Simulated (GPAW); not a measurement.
System: AlAs (space group P6_3mc).

Computed with GPAW 26.7.0: PAW DFT in plane waves, on a grid or in atomic orbitals, no spin polarisation; energies at scaled volumes of the given cell, shape and fractions fixed, counted from the fit's minimum, third-order Birch-Murnaghan fit. All runs: no spin polarisation.

occupations Fermi–Dirac; smearing width 0.05 eV; potentials GPAW PAW data sets (gpaw data 1.2.1); wave cutoff 600 eV.

Settings that differ: PBE: k mesh 8×8×4; LDA: k mesh 6×6×4.

Predict the energy against volume, with one curve for each functional. The cases: PBE; LDA.

The fitted equilibrium volumes, smallest first, are LDA 22.382, PBE 23.589 Å³/atom. The fitted bulk moduli, smallest first, are PBE 67.4, LDA 75.9 GPa.

PBE:
| volume (Å³/atom) | energy (meV/atom) |
| --- | --- |
| 21.44 | 48.45 |
| 21.90 | 28.94 |
| 22.36 | 14.86 |
| 22.81 | 5.68 |
| 23.27 | 0.93 |
| 23.73 | 0.17 |
| 24.18 | 3.00 |

LDA:
| volume (Å³/atom) | energy (meV/atom) |
| --- | --- |
| 21.44 | 10.04 |
| 21.90 | 2.55 |
| 22.36 | 0.01 |
| 22.81 | 1.90 |
| 23.27 | 7.78 |
| 23.73 | 17.24 |
| 24.18 | 29.90 |

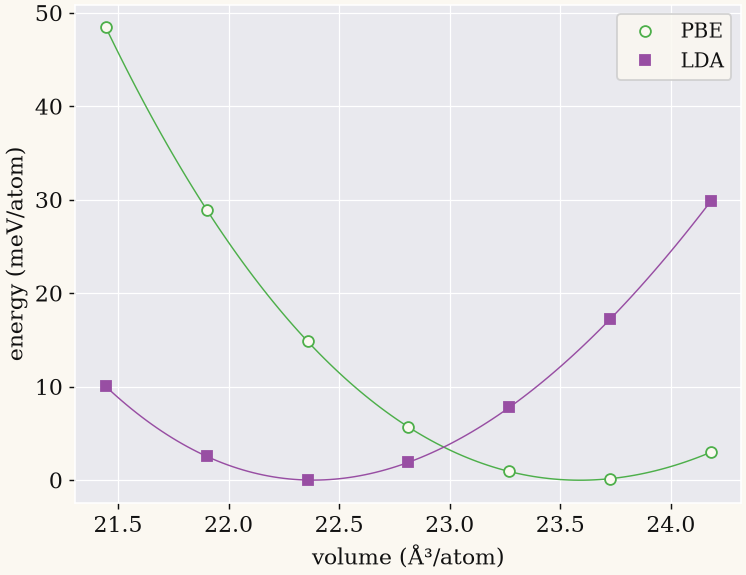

Keep in mind: the atomic fractions, and in a volume scan the shape, are frozen while scaling, which makes layered, chain and framework solids too stiff.

Wall time of the runs with 4 atoms in the input: LDA equation of state, 2.6 min; PBE equation of state, 4 min. They ran on one thread of Arm Neoverse V1. This isn't a like-for-like benchmark. The hosts were shared with other jobs, which can slow a run.
